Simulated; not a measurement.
# TiSe₂: a line through an energy map

Aim: follow the energy of TiSe2 (P-3m1, No. 164; 3 atoms in the cell) along one coordinate, lattice constant a (and b), with the other held at lattice constant c = 4.79 Å.

A COD entry behind a cell of this session may itself be a prediction, so a difference from it is no test against experiment.

Method: DFT LDA+D3(BJ), scalar-relativistic, plane waves, PAW.

16 further runs of the same task are left out: 16 set aside as unsound or not needed.

## 1. The structure to begin with

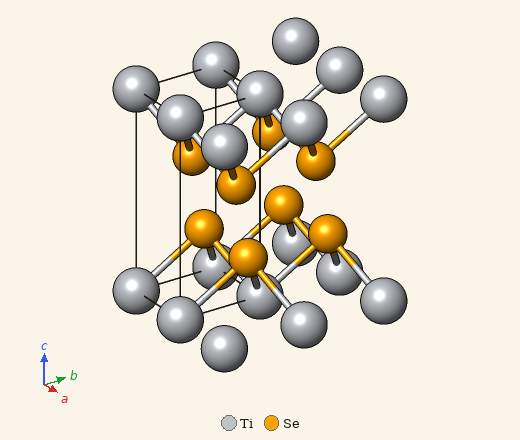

The starting structure, seen slightly off an axis (titanium light grey, selenium orange). 2×2×1 cells are drawn. Atoms on the faces are drawn again on the opposite ones.

Structure file:

```cif
data_structure
_symmetry_space_group_name_H-M 'P-3m1'
_symmetry_Int_Tables_number 164
_cell_length_a 3.3733
_cell_length_b 3.3733
_cell_length_c 5.6009
_cell_angle_alpha 90.000
_cell_angle_beta 90.000
_cell_angle_gamma 120.000
_cell_volume 55.20
loop_
_atom_site_label
_atom_site_type_symbol
_atom_site_symmetry_multiplicity
_atom_site_Wyckoff_symbol
_atom_site_fract_x
_atom_site_fract_y
_atom_site_fract_z
_atom_site_occupancy
Ti1 Ti 1 a 0.00000 0.00000 0.00000 1
Se1 Se 2 d 0.33333 0.66667 0.27621 1
```

This cell was relaxed beforehand with the same method: volume 18.40 Å³/atom, gap on the mesh none (metal).

## 2. The scan

The energy is mapped over the lattice constants a and c of the conventional cell.

First coordinate, lattice constant a (and b): 7 values from 3.272 to 3.474 Å. Second coordinate, lattice constant c: 7 values from 4.39 to 6.81 Å.

Nothing else is relaxed (fractional coordinates fixed). Energies count from the relaxed crystal. Points are written as (first, second).

## 3. Grid point (3.272 Å, 4.79 Å)

Input file input.yaml:

```yaml
crystal:
  lattice:
    - [3.2721, 0.0, 0.0]
    - [-1.63605, 2.8337217237, 0.0]
    - [0.0, 0.0, 4.7944]
  atoms:
    - { symbol: Ti, position: [0.0, 0.0, 0.0] }
    - { symbol: Se, position: [0.3333333333, 0.6666666667, 0.2762066462] }
    - { symbol: Se, position: [0.6666666667, 0.3333333333, 0.7237933538] }
basis:
  ecutwfc: 520.0
kpoints:
  mp_grid: { grid: [15, 15, 8] }
hamiltonian:
  xc: lda
  pseudopotentials: { kind: paw }
  dispersion: d3bj
scf:
  occupations: { method: gaussian, width: 0.15 }
output:
  forces: true
  stress: true
  eigenvalues: true
```

Started as:

```
> dft run input.yaml --threads 2 --pin off --max-ram 4096MiB --backend cpu --events-out ev --progress --plain --runs-dir out
```

Log, cut to the lines that bear on the results:

```text
Warning: the engine holds no damping parameters fitted to this dispersion correction and functional, so the run takes those fitted to pbe (hamiltonian.dispersion, under Limitations)
Warning: RAYON_NUM_THREADS=2 ignored (pool sized by the plan → 2); use --threads N
[...]
Pseudopotentials: kind: paw
Pseudopotential: Ti, paw, valence charge 12, recommended cutoff 420 eV (normal), Ti.paw
Pseudopotential: Se, paw, valence charge 16, recommended cutoff 420 eV (normal), Se.paw
Functional definition: SPW92
[...]
Crystal: 3 atoms, lattice volume = 44.455 Å³
Basis set: ecut = 520 eV, 1181 PW (Γ)
Bands: 27, of which v1, the nominal top of the filled ones, is band 22 counted from 1 (21 counted from 0)
Symmetry: 12 space group operations
Space group: P-3m1 (ITA 164), of the structure as read, at distance tolerance 3.5e-5 Å
k-points: 192 of 1800
[...]
SCF iter   1: F=—  HF=-13220.400232 eV  |F-HF|=—  |Δ(HF+E_count)|=         —  Δρ=7.91e-3  dr2=2.38e-2  ethr=1.77e-3  ⟨swp⟩=4.5  Hψ=18865  notcnv=0
[...]
SCF iter   7: F=-13220.395377 eV  HF=-13220.395377 eV  |F-HF|=1.27e-8  |Δ(HF+E_count)|=   4.75e-8  Δρ=4.66e-6  dr2=1.90e-8  ethr=2.27e-10  ⟨swp⟩=5.1  Hψ=16898  notcnv=0
[...]
SCF converged after 7 iterations
Free energy (F): -13220.395377 eV
[...]
E sigma→0 (E₀):  -13220.390312 eV
Entropy (-TS):   -0.010131 eV (-3.377 meV/atom)
Fermi energy:    16.353904 eV
[...]
--- Forces (eV/Å), atoms counted from 1 ---
  atom   1  Ti    -0.00000000     0.00000000     0.00000000
  atom   2  Se     0.00000000     0.00000000     2.88464205
  atom   3  Se    -0.00000000    -0.00000000    -2.88464205
[...]
--- Stress (GPa, compression-positive) ---
       32.154064       0.000000       0.000000
        0.000000      32.154064      -0.000000
        0.000000      -0.000000      55.863591
  P = ⅓ Tr σ = 40.0572 GPa (400.572 kbar)
--- Band table (eV; the first three rows and the last of 192) ---
[...]
```

Wall time 13 s (2 threads of Arm Neoverse N1, shared host); peak memory 0.5 GiB.

On the map this point reads 457 meV/atom.

## 4. Grid point (3.306 Å, 4.79 Å)

Changes to input.yaml since step 3:

```diff
@@ -2,4 +2,4 @@
   lattice:
-    - [3.2721, 0.0, 0.0]
-    - [-1.63605, 2.8337217237, 0.0]
+    - [3.3058, 0.0, 0.0]
+    - [-1.6529, 2.8629067798, 0.0]
     - [0.0, 0.0, 4.7944]
```

Started as:

```
> dft run input.yaml --threads 2 --pin off --max-ram 4096MiB --backend cpu --events-out ev --progress --plain --runs-dir out
```

Log, cut to the lines that bear on the results:

```text
[...]
SCF converged after 7 iterations
Free energy (F): -13220.566349 eV
[...]
E sigma→0 (E₀):  -13220.561117 eV
Entropy (-TS):   -0.010464 eV (-3.488 meV/atom)
Fermi energy:    15.942583 eV
[...]
--- Forces (eV/Å), atoms counted from 1 ---
  atom   1  Ti     0.00000000    -0.00000000     0.00000000
  atom   2  Se     0.00000000     0.00000000     2.56215861
  atom   3  Se    -0.00000000    -0.00000000    -2.56215861
[...]
--- Stress (GPa, compression-positive) ---
       27.443574      -0.000000       0.000000
       -0.000000      27.443574       0.000000
        0.000000       0.000000      51.179829
  P = ⅓ Tr σ = 35.3557 GPa (353.557 kbar)
--- Band table (eV; the first three rows and the last of 192) ---
[...]
```

It took 13 s on 2 threads of Arm Neoverse N1, shared host; peak memory 0.51 GiB.

That is 400 meV/atom from the zero.

## 5. Grid point (3.340 Å, 4.79 Å)

Changes to input.yaml since step 4:

```diff
@@ -2,4 +2,4 @@
   lattice:
-    - [3.3058, 0.0, 0.0]
-    - [-1.6529, 2.8629067798, 0.0]
+    - [3.3396, 0.0, 0.0]
+    - [-1.6698, 2.8921784385, 0.0]
     - [0.0, 0.0, 4.7944]
```

Started as:

```
> dft run input.yaml --threads 2 --pin off --max-ram 4096MiB --backend cpu --events-out ev --progress --plain --runs-dir out
```

Log, cut to the lines that bear on the results:

```text
Warning: the engine holds no damping parameters fitted to this dispersion correction and functional, so the run takes those fitted to pbe (hamiltonian.dispersion, under Limitations)
Warning: RAYON_NUM_THREADS=2 ignored (pool sized by the plan → 2); use --threads N
[...]
[... 4 set-up lines as earlier in the session ...]
[...]
Crystal: 3 atoms, lattice volume = 46.308 Å³
Basis set: ecut = 520 eV, 1241 PW (Γ)
Bands: 27, of which v1, the nominal top of the filled ones, is band 22 counted from 1 (21 counted from 0)
[... 1 set-up line as earlier in the session ...]
Space group: P-3m1 (ITA 164), of the structure as read, at distance tolerance 3.6e-5 Å
k-points: 192 of 1800
[...]
SCF iter   1: F=—  HF=-13220.719394 eV  |F-HF|=—  |Δ(HF+E_count)|=         —  Δρ=8.62e-3  dr2=3.71e-2  ethr=1.77e-3  ⟨swp⟩=4.5  Hψ=18765  notcnv=0
[...]
SCF iter   7: F=-13220.713243 eV  HF=-13220.713243 eV  |F-HF|=8.63e-9  |Δ(HF+E_count)|=   5.55e-8  Δρ=4.94e-6  dr2=1.70e-8  ethr=2.27e-10  ⟨swp⟩=5.3  Hψ=18094  notcnv=0
[...]
SCF converged after 7 iterations
Free energy (F): -13220.713243 eV
[...]
E sigma→0 (E₀):  -13220.707854 eV
Entropy (-TS):   -0.010778 eV (-3.593 meV/atom)
Fermi energy:    15.541380 eV
[...]
--- Forces (eV/Å), atoms counted from 1 ---
  atom   1  Ti    -0.00000000     0.00000000     0.00000000
  atom   2  Se    -0.00000000     0.00000000     2.25674453
  atom   3  Se    -0.00000000    -0.00000000    -2.25674453
[...]
--- Stress (GPa, compression-positive) ---
       23.095601       0.000000       0.000000
        0.000000      23.095601      -0.000000
        0.000000      -0.000000      46.780201
  P = ⅓ Tr σ = 30.9905 GPa (309.905 kbar)
--- Band table (eV; the first three rows and the last of 192) ---
[...]
```

It took 14 s on 2 threads of Arm Neoverse N1, shared host; peak memory 0.51 GiB.

Energy on the map's scale: 352 meV/atom.

## 6. Variant: hubbard.sites [{species: Ti, l: d, u_eff: 4.0}], hubbard.double_counting fll

Changes to input.yaml since step 5:

```diff
@@ -17,2 +17,3 @@
   dispersion: d3bj
+  hubbard: { sites: [{ species: Ti, l: d, u_eff: 4.0 }], double_counting: fll }
 scf:
@@ -21,3 +22,3 @@
   forces: true
+  eigenvalues: true
   stress: true
-  eigenvalues: true
```

Started as:

```
> dft run input.yaml --threads 2 --pin off --max-ram 4096MiB --backend cpu --events-out ev --progress --plain --runs-dir out
```

Log, cut to the lines that bear on the results:

```text
Warning: the engine holds no damping parameters fitted to this dispersion correction and functional, so the run takes those fitted to pbe (hamiltonian.dispersion, under Limitations)
Warning: RAYON_NUM_THREADS=2 ignored (pool sized by the plan → 2); use --threads N
Ti: projections on atomic orbitals take those of the free atom [Ne] 3s2 3p6 3d2 4s2, of charge +0.00 (hamiltonian.pseudopotentials.projection_atoms); the dataset's partial waves leave at most 4.1e-7 of an orbital's norm unspanned inside its sphere
Se: projections on atomic orbitals take those of the free atom [Ar] 3d10 4s2 4p4, of charge +0.00 (hamiltonian.pseudopotentials.projection_atoms); the dataset's partial waves leave at most 2.3e-6 of an orbital's norm unspanned inside its sphere
[...]
[... 4 set-up lines as earlier in the session ...]
[...]
[... 2 set-up lines as earlier in the session ...]
k-points: 192 of 1800
[...]
SCF iter   1: F=—  HF=-13219.192532 eV  |F-HF|=—  |Δ(HF+E_count)|=         —  Δρ=1.37e-1  dr2=2.19e1  ethr=3.10e-3  ⟨swp⟩=4.5  Hψ=18712  notcnv=0
[...]
SCF iter  10: F=-13216.604517 eV  HF=-13216.604517 eV  |F-HF|=7.96e-8  |Δ(HF+E_count)|=   2.35e-8  Δρ=1.22e-5  dr2=9.47e-8  ethr=2.27e-10  ⟨swp⟩=5.6  Hψ=21171  notcnv=0
[...]
SCF converged after 10 iterations
Free energy (F): -13216.604517 eV
[...]
E sigma→0 (E₀):  -13216.600105 eV
Entropy (-TS):   -0.008824 eV (-2.941 meV/atom)
Fermi energy:    15.965375 eV
[...]
--- Forces (eV/Å), atoms counted from 1 ---
  atom   1  Ti    -0.00000000    -0.00000000     0.00000000
  atom   2  Se     0.00000000     0.00000000     2.43232109
  atom   3  Se     0.00000000    -0.00000000    -2.43232109
[...]
--- Stress (GPa, compression-positive) ---
       30.698259       0.000000       0.000000
        0.000000      30.698259      -0.000000
       -0.000000      -0.000000      49.762946
  P = ⅓ Tr σ = 37.0532 GPa (370.532 kbar)
--- Band table (eV; the first three rows and the last of 192) ---
[...]
Occupation matrices written to <dir>
```

Run time: 23 s. Hardware: 2 threads of Arm Neoverse N1, shared host; peak memory 0.72 GiB.

```csv
run,ending,energy change,pressure (GPa),gap (eV),force (eV/Å),cycles,time
step 5,converged,0,31.0,0.00,2.26,7,14 s
variant,converged,+1.37 eV/atom (U changed: no physical gain or loss),37.1,0.00,2.43,10,23 s
```

Changing the Hubbard U moves the energy by +1.37 eV/atom, and the pressure goes from 31.0 to 37.1 GPa and the largest force goes from 2.26 to 2.43 eV/Å. The U term adds an energy of its own, so the shift says nothing about which run is better. Cost: 10 SCF cycles against 7, 23 s against 14 s.

## 7. Point (3.373 Å, 4.79 Å)

Changes to input.yaml since step 5:

```diff
@@ -2,4 +2,4 @@
   lattice:
-    - [3.3396, 0.0, 0.0]
-    - [-1.6698, 2.8921784385, 0.0]
+    - [3.3733158201, 0.0, 0.0]
+    - [-1.6866579101, 2.9213771952, 0.0]
     - [0.0, 0.0, 4.7944]
```

Started as:

```
> dft run input.yaml --threads 2 --pin off --max-ram 4096MiB --backend cpu --events-out ev --progress --plain --runs-dir out
```

Log, cut to the lines that bear on the results:

```text
[...]
SCF converged after 7 iterations
Free energy (F): -13220.836810 eV
[...]
E sigma→0 (E₀):  -13220.831234 eV
Entropy (-TS):   -0.011153 eV (-3.718 meV/atom)
Fermi energy:    15.152174 eV
[...]
--- Forces (eV/Å), atoms counted from 1 ---
  atom   1  Ti     0.00000000     0.00000000     0.00000000
  atom   2  Se    -0.00000000     0.00000000     1.96904902
  atom   3  Se     0.00000000    -0.00000000    -1.96904902
[...]
--- Stress (GPa, compression-positive) ---
       19.101328      -0.000000      -0.000000
       -0.000000      19.101328       0.000000
       -0.000000       0.000000      42.668888
  P = ⅓ Tr σ = 26.9572 GPa (269.572 kbar)
--- Band table (eV; the first three rows and the last of 192) ---
[...]
```

It took 13 s on 2 threads of Arm Neoverse N1, shared host; peak memory 0.52 GiB.

Energy on the map's scale: 310 meV/atom.

## 8. Grid point (3.407 Å, 4.79 Å)

Changes to input.yaml since step 7:

```diff
@@ -2,4 +2,4 @@
   lattice:
-    - [3.3733158201, 0.0, 0.0]
-    - [-1.6866579101, 2.9213771952, 0.0]
+    - [3.407, 0.0, 0.0]
+    - [-1.7035, 2.9505485507, 0.0]
     - [0.0, 0.0, 4.7944]
@@ -23 +23,5 @@
   eigenvalues: true
+  write_density: true
+  write_potential: true
+  elf: true
+  volumetric_format: npy
```

Started as:

```
> dft run input.yaml --threads 2 --pin off --max-ram 4096MiB --backend cpu --events-out ev --progress --plain --runs-dir out
```

Log, cut to the lines that bear on the results:

```text
Warning: the engine holds no damping parameters fitted to this dispersion correction and functional, so the run takes those fitted to pbe (hamiltonian.dispersion, under Limitations)
Warning: RAYON_NUM_THREADS=2 ignored (pool sized by the plan → 2); use --threads N
[...]
[... 4 set-up lines as earlier in the session ...]
[...]
Crystal: 3 atoms, lattice volume = 48.196 Å³
Basis set: ecut = 520 eV, 1277 PW (Γ)
Bands: 27, of which v1, the nominal top of the filled ones, is band 22 counted from 1 (21 counted from 0)
[... 2 set-up lines as earlier in the session ...]
k-points: 192 of 1800
[...]
SCF iter   1: F=—  HF=-13220.946946 eV  |F-HF|=—  |Δ(HF+E_count)|=         —  Δρ=9.52e-3  dr2=5.43e-2  ethr=1.77e-3  ⟨swp⟩=4.4  Hψ=18714  notcnv=0
[...]
SCF iter   7: F=-13220.938826 eV  HF=-13220.938826 eV  |F-HF|=6.69e-9  |Δ(HF+E_count)|=   9.48e-8  Δρ=5.42e-6  dr2=1.81e-8  ethr=2.27e-10  ⟨swp⟩=9.2  Hψ=32389  notcnv=0
[...]
SCF converged after 7 iterations
Free energy (F): -13220.938826 eV
[...]
E sigma→0 (E₀):  -13220.933003 eV
Entropy (-TS):   -0.011646 eV (-3.882 meV/atom)
Fermi energy:    14.773509 eV
[...]
--- Forces (eV/Å), atoms counted from 1 ---
  atom   1  Ti     0.00000000    -0.00000000     0.00000000
  atom   2  Se     0.00000000    -0.00000000     1.69751681
  atom   3  Se    -0.00000000     0.00000000    -1.69751681
[...]
--- Stress (GPa, compression-positive) ---
       15.428340      -0.000000       0.000000
        0.000000      15.428340       0.000000
        0.000000       0.000000      38.812157
  P = ⅓ Tr σ = 23.2229 GPa (232.229 kbar)
--- Band table (eV; the first three rows and the last of 192) ---
[...]
```

Run time: 20 s. Hardware: 2 threads of Arm Neoverse N1, shared host; peak memory 0.53 GiB.

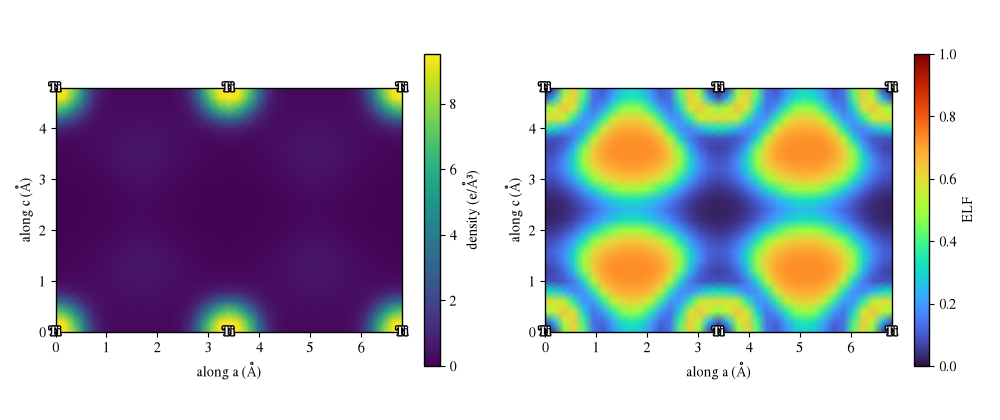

Density (left) and ELF (right) in a lattice plane of the grid's cell (edges 3.41 and 4.79 Å, at 0.000 of the third edge), which holds Ti. Only atoms in the plane are labelled. Both are smooth fields of the valence electrons: close to the nuclei they are not physical.

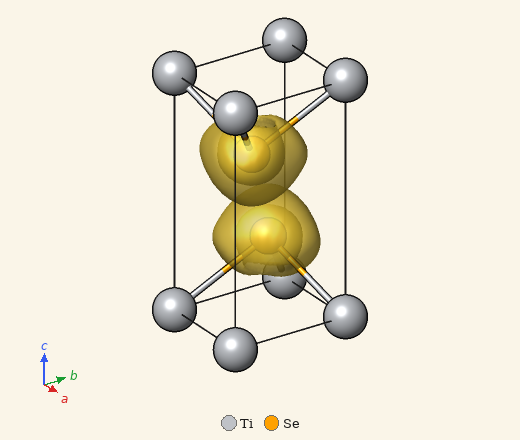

Surface of ELF = 0.75, drawn in one cell.

Maxima of ELF outside the ion cores: 0.81 on the Se–Ti line, 0.8 Å from Se; 0.81 beside Se, off the lines to its neighbours, 0.9 Å from Se; 0.81 in the shell around Se, 0.8 Å from Se.

That is 276 meV/atom from the zero.

## 9. Grid point (3.441 Å, 4.79 Å)

Changes to input.yaml since step 8:

```diff
@@ -2,4 +2,4 @@
   lattice:
-    - [3.407, 0.0, 0.0]
-    - [-1.7035, 2.9505485507, 0.0]
+    - [3.4408, 0.0, 0.0]
+    - [-1.7204, 2.9798202093, 0.0]
     - [0.0, 0.0, 4.7944]
@@ -23,5 +23 @@
   eigenvalues: true
-  write_density: true
-  write_potential: true
-  elf: true
-  volumetric_format: npy
```

Started as:

```
> dft run input.yaml --threads 2 --pin off --max-ram 4096MiB --backend cpu --events-out ev --progress --plain --runs-dir out
```

Log, cut to the lines that bear on the results:

```text
[...]
SCF converged after 7 iterations
Free energy (F): -13221.021045 eV
[...]
E sigma→0 (E₀):  -13221.014943 eV
Entropy (-TS):   -0.012204 eV (-4.068 meV/atom)
Fermi energy:    14.402687 eV
[...]
--- Forces (eV/Å), atoms counted from 1 ---
  atom   1  Ti     0.00000000     0.00000000     0.00000000
  atom   2  Se     0.00000000    -0.00000000     1.44018476
  atom   3  Se    -0.00000000     0.00000000    -1.44018476
[...]
--- Stress (GPa, compression-positive) ---
       12.039746      -0.000000       0.000000
        0.000000      12.039746       0.000000
        0.000000       0.000000      35.170240
  P = ⅓ Tr σ = 19.7499 GPa (197.499 kbar)
--- Band table (eV; the first three rows and the last of 192) ---
[...]
```

Run time: 14 s. Hardware: 2 threads of Arm Neoverse N1, shared host; peak memory 0.53 GiB.

That is 249 meV/atom from the zero.

## 10. Grid point (3.474 Å, 4.79 Å)

Changes to input.yaml since step 9:

```diff
@@ -2,4 +2,4 @@
   lattice:
-    - [3.4408, 0.0, 0.0]
-    - [-1.7204, 2.9798202093, 0.0]
+    - [3.4745, 0.0, 0.0]
+    - [-1.73725, 3.0090052654, 0.0]
     - [0.0, 0.0, 4.7944]
@@ -23 +23,5 @@
   eigenvalues: true
+  write_density: true
+  write_potential: true
+  elf: true
+  volumetric_format: npy
```

Started as:

```
> dft run input.yaml --threads 2 --pin off --max-ram 4096MiB --backend cpu --events-out ev --progress --plain --runs-dir out
```

Log, cut to the lines that bear on the results:

```text
Warning: the engine holds no damping parameters fitted to this dispersion correction and functional, so the run takes those fitted to pbe (hamiltonian.dispersion, under Limitations)
Warning: RAYON_NUM_THREADS=2 ignored (pool sized by the plan → 2); use --threads N
[...]
[... 4 set-up lines as earlier in the session ...]
[...]
Crystal: 3 atoms, lattice volume = 50.124 Å³
Basis set: ecut = 520 eV, 1337 PW (Γ)
Bands: 27, of which v1, the nominal top of the filled ones, is band 22 counted from 1 (21 counted from 0)
[... 1 set-up line as earlier in the session ...]
Space group: P-3m1 (ITA 164), of the structure as read, at distance tolerance 3.7e-5 Å
k-points: 192 of 1800
[...]
SCF iter   1: F=—  HF=-13221.094238 eV  |F-HF|=—  |Δ(HF+E_count)|=         —  Δρ=1.03e-2  dr2=7.09e-2  ethr=1.77e-3  ⟨swp⟩=4.4  Hψ=18639  notcnv=0
[...]
SCF iter   7: F=-13221.084229 eV  HF=-13221.084229 eV  |F-HF|=8.45e-9  |Δ(HF+E_count)|=   1.32e-7  Δρ=5.67e-6  dr2=2.05e-8  ethr=2.27e-10  ⟨swp⟩=9.0  Hψ=33013  notcnv=0
[...]
SCF converged after 7 iterations
Free energy (F): -13221.084229 eV
[...]
E sigma→0 (E₀):  -13221.077863 eV
Entropy (-TS):   -0.012732 eV (-4.244 meV/atom)
Fermi energy:    14.041267 eV
[...]
--- Forces (eV/Å), atoms counted from 1 ---
  atom   1  Ti     0.00000000     0.00000000     0.00000000
  atom   2  Se     0.00000000     0.00000000     1.19807004
  atom   3  Se     0.00000000    -0.00000000    -1.19807004
[...]
--- Stress (GPa, compression-positive) ---
        8.932380       0.000000       0.000000
       -0.000000       8.932380      -0.000000
        0.000000      -0.000000      31.752318
  P = ⅓ Tr σ = 16.5390 GPa (165.390 kbar)
--- Band table (eV; the first three rows and the last of 192) ---
[...]
```

Wall time 22 s (2 threads of Arm Neoverse N1, shared host); peak memory 0.54 GiB.

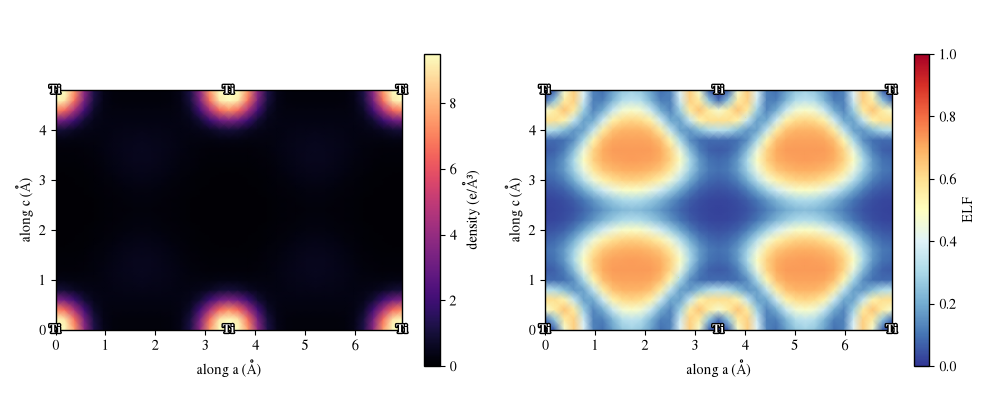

Density (left) and ELF (right) in a lattice plane of the grid's cell (edges 3.47 and 4.79 Å, at 0.000 of the third edge), which holds Ti. Only atoms in the plane are labelled. Both are smooth fields of the valence electrons: close to the nuclei they are not physical.

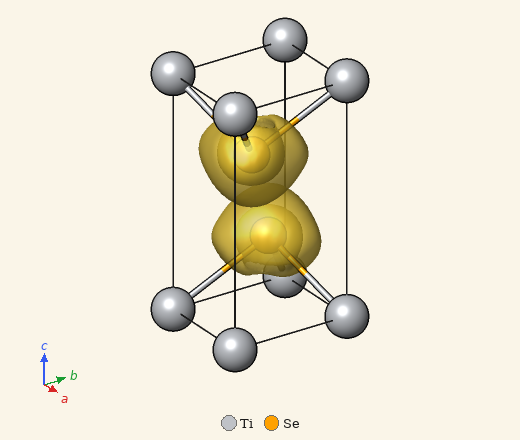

Surface of ELF = 0.75, drawn in one cell.

Maxima of ELF outside the ion cores: 0.82 beside Se, off the lines to its neighbours, 0.9 Å from Se; 0.81 on the Se–Ti line, 0.9 Å from Se; 0.81 in the shell around Se, 0.8 Å from Se.

Energy on the map's scale: 228 meV/atom.

## 11. Results

| lattice constant a (and b) (Å) | step | energy (meV/atom) | slope (meV/atom per Å) | pressure (GPa) | largest force on an atom (eV/Å) |
| --- | --- | --- | --- | --- | --- |
| 3.272 | 3 | 457 | −1818 | 40.1 | 2.88 |
| 3.306 | 4 | 400 | −1567 | 35.4 | 2.56 |
| 3.340 | 5 | 352 | −1333 | 31.0 | 2.26 |
| 3.373 | 7 | 310 | −1113 | 27.0 | 1.97 |
| 3.407 | 8 | 276 | −908 | 23.2 | 1.70 |
| 3.441 | 9 | 249 | −716 | 19.8 | 1.44 |
| 3.474 | 10 | 228 | −536 | 16.5 | 1.20 |

Energies count from the relaxed crystal. Slopes come from the forces (and the stress, where the cell changes), not from differences of energies.

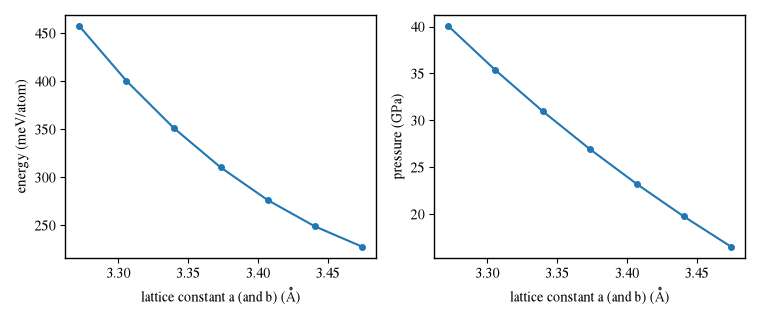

Energy and pressure along the line.

```csv
run,outcome
"step 6, run with hubbard.sites [{species: Ti, l: d, u_eff: 4.0}], hubbard.double_counting fll (against step 5)",+1.37 eV/atom; the pressure goes from 31.0 to 37.1 GPa; the largest force goes from 2.26 to 2.43 eV/Å
```

What this shows: Along this line the energy keeps falling to 3.474 Å, the edge of the range. The highest point computed, at 3.272 Å, lies 230 meV/atom above the lowest. This is one cut through a surface in two coordinates; the map's lowest point lies off it. A rigid map gives upper bounds: relaxing the other coordinates can only lower a point.
